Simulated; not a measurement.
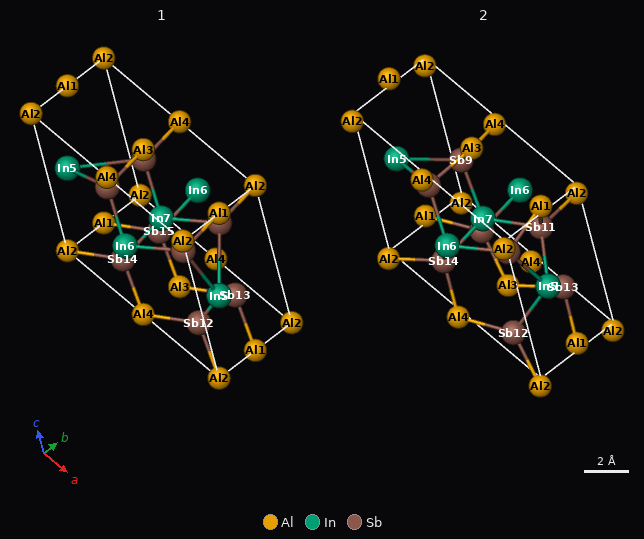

Two geometries of a defect cell of composition Al4In3Sb8 (started half-way along a vacancy jump, in the symmetry of that start), drawn at one scale. One is the start of a relaxation, the other its converged end. A ball-and-stick model of the cell of the calculation, seen slightly off an axis.

These are results of DFT PBE, scalar-relativistic, plane waves, PAW, not measurements. Set-up: plane-wave cutoff 420 eV; k-point mesh 4 × 4 × 4; occupations gaussian; smearing width 0.1 eV; no spin polarisation; atoms relaxed in a fixed cell; force threshold 0.02 eV/Å; at most 60 steps.

**Which of the two is the end point?**

Structure 2 is the relaxed one. A Sb atom moves most: 0.62 Å along [−1 −1 −2]. By element the largest moves are Sb 0.62 Å, In 0.60 Å, Al 0.38 Å. The cell stays as it was. Near-neighbour distances that change, for instance: In–Sb 1.721 → 2.946 Å, In–Sb 3.641 → 3.153 Å, Al–Sb 2.717 → 2.779 Å, In–Sb 2.848 → 2.905 Å. Bond angles that change, for instance: Sb–Al–Sb 113.3° → 95.7°, Al–Sb–Al 113.3° → 127.6°, Sb–Al–Sb 113.3° → 127.2°. After 7 geometry steps the energy has fallen by 16.379 eV per cell of the calculation. The largest force component goes from 58 to 0.015 eV/Å.

Run time: the PBE relaxation behind this (15 atoms in its input) took 4 min of wall time on 4 threads of Arm Neoverse V2, with a peak memory of 1.9 GiB. Launch command: `dft run input.yaml --threads 4 --pin off --max-ram 9216MiB --backend cpu --events-out ev --progress --plain --runs-dir out`. The host was shared, and the program was a development build.
